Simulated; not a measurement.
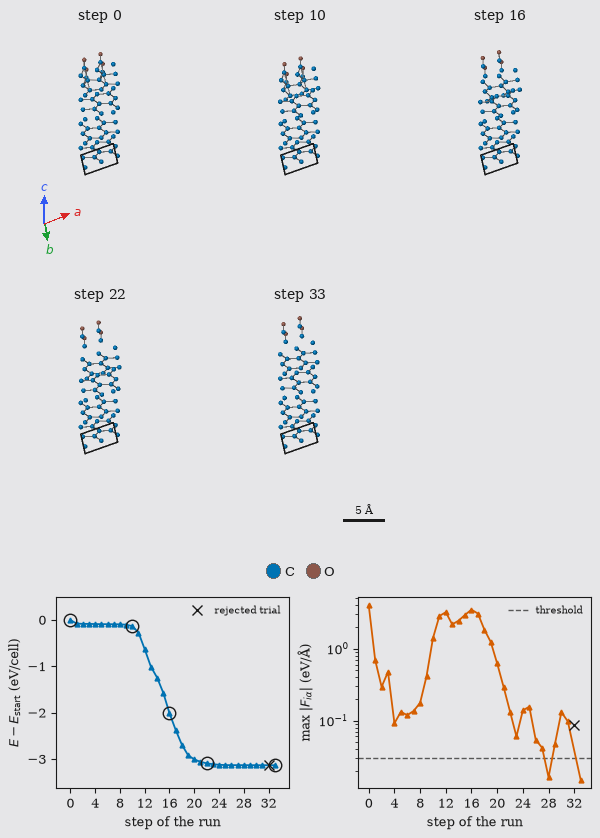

Frames of a constrained relaxation of a slab of composition C$_{9}$O (cut from the P6_3/mmc phase), marked on the history of the run. A ball-and-stick model of the 2 × 2 repeat of the cell, outlined in the plane, without the vacuum, seen from a free direction.

Case: CO put at a bridge C-C site. The slab is the (0 0 1) face of C with CO on it. 4 atoms are held fixed.

The calculation used an electronic-structure code, DFT PBE+D3(BJ), scalar-relativistic, plane waves, PAW.

Input
```yaml
crystal:
  lattice:
    - [2.4649796696, 0.0, 0.0]
    - [-1.2324898348, 2.1347350137, 0.0]
    - [0.0, 0.0, 30.2576501055]
  atoms:
    - { symbol: C, position: [0.0, 0.0, 0.2809206996] }
    - { symbol: C, position: [0.6666666667, 0.3333333333, 0.2809206918] }
    - { symbol: C, position: [0.0, 0.0, 0.3922716013] }
    - { symbol: C, position: [0.3333333333, 0.6666666667, 0.3922715935] }
    - { symbol: C, position: [0.0, 0.0, 0.503622503] }
    - { symbol: C, position: [0.6666666667, 0.3333333333, 0.5036224952] }
    - { symbol: C, position: [0.0, 0.0, 0.6149734048] }
    - { symbol: C, position: [0.3333333333, 0.6666666667, 0.614973397] }
    - { symbol: C, position: [0.1666666667, 0.3333333333, 0.6612426952] }
    - { symbol: O, position: [0.1666666667, 0.3333333333, 0.6992496123] }
basis:
  ecutwfc: 420
kpoints:
  mp_grid: { grid: [12, 12, 1] }
hamiltonian:
  xc: pbe
  dispersion: d3bj
scf:
  occupations: { method: gaussian, width: 0.1 }
output:
  forces: true
  eigenvalues: true
  write_density: true
  write_potential: true
  elf: true
  volumetric_format: npy
relax:
  adjacent_minimum: "off"
  f_tol: 0.03
  max_steps: 70
  constraints: [{ sites: [0, 1, 2, 3] }]
efield:
  axis: 3
  dipole_correction: true
  ramp_width: 0.04
```

Run as
```bash
dft run input.yaml --threads 2 --pin off --max-ram 5120MiB --backend cpu --events-out ev --progress --plain --runs-dir out
```

Q: Describe the path.

A: The largest moves, 2.02 Å, are those of C9 and O10. C9 goes along the normal (+c). By element the largest moves are C 2.02 Å, O 2.00 Å. The cell doesn't change. Some distances before and after: C8–C9 1.570 → 3.479 Å, C7–C9 1.570 → 3.461 Å, C9–O10 1.150 → 1.134 Å. Near contacts open, among them: C7–C9 (1.57 → 3.46 Å), C8–C9 (1.57 → 3.48 Å). After 32 accepted moves (33 points after the start) the energy has fallen by 3.132 eV per cell of the calculation. Largest force component: 4 eV/Å at the start, 0.015 eV/Å at the end. The line search rejected the trial step at point 32 of the run, counted from 0. The forces were under the threshold at step 28 (counted from 0), but the run went on from there. From step 0 to 10: C8 moves most (0.75 Å), energy −0.133 eV per cell of the calculation. From step 10 to 16: C and O atoms move most (0.80 Å), energy −1.878 eV per cell of the calculation. From step 16 to 22: C and O atoms move most (1.18 Å), energy −1.080 eV per cell of the calculation. From step 22 to 33: C and O atoms move most (0.75 Å), energy −40.9 meV per cell of the calculation.

Limits of the set-up: the periodic images lie only 2.5 Å apart, so the values are limited by the cell's size.

Time and hardware: the PBE+D3(BJ) relaxation behind this (10 atoms in its input) took 5.5 min (wall time) on 2 threads of AMD EPYC 7R43 (Zen 3), with a peak memory of 0.66 GiB. The host was shared, so the time is rough. The program was a development build.
